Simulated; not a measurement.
## Electronic structure of AgB$_{2}$ in real space

```
Ag B
1.0
     3.02357    0.00000    0.00000
    -1.51179    2.61849    0.00000
     0.00000    0.00000    3.83002
Ag B
1 2
Direct
  0.00000 0.00000 0.00000
  0.33333 0.66667 0.50000
  0.66667 0.33333 0.50000
```

Space group P6/mmm; changed on purpose from its base cell (uniaxial strain along c, a, b and atoms relaxed: -3.0 %); computed without spin polarisation.

The calculation used an electronic-structure code, DFT PBEsol, scalar-relativistic, plane waves, PAW.

The density is the valence pseudo-density of a PAW calculation; it isn't the true density close to the nuclei.

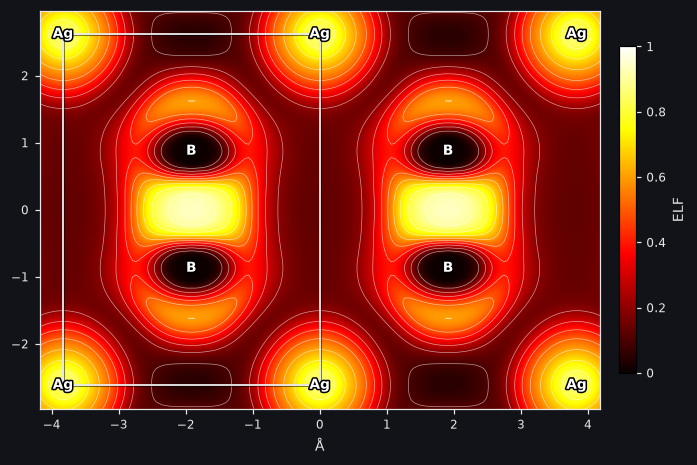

Figure 1. Electron localisation function on the (110) plane of the conventional cell.

Describe what can be read from this map.

Answer. Atoms in the plane: Ag and B. B–B (1.75 Å): the ELF peaks at about 0.95 between the atoms. Ag–B (2.59 Å): the ELF peaks at about 0.55 in the valence shell of B, 0.8 Å from its nucleus, and drops to about 0.15 between the two atoms: no shared electron pair shows on this line. The features right at Ag lie inside the PAW spheres, where the map follows smoothed inner orbitals and isn't to be read closely.

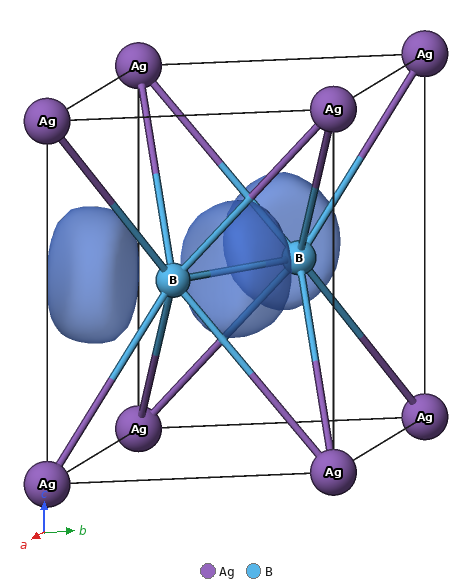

Figure 2. Isosurface of the electron localisation function at 0.7 (blue), seen slightly off an axis. Only the valence region is drawn (cores and ρ < 0.01 e/Å³ removed). Sticks mark near contacts.

Where are the electrons localised?

Answer. The ELF exceeds this value in three regions between bonded B–B atoms, counted in one cell of 3 atoms. Any copies at cell faces, edges or corners count once.

Does the calculation give a band gap?

Answer. It has no gap at the Fermi level in this calculation.

Time and hardware: the PBEsol cell relaxation behind this (3 atoms in its input) needed 94 s (wall time) on one thread of Arm Neoverse V1, with a peak memory of 0.61 GiB. The command was `dft run input.yaml --threads 1 --pin off --max-ram 2560MiB --backend cpu --events-out ev --progress --plain --runs-dir out`. The host was shared with other jobs. The program was a development build.
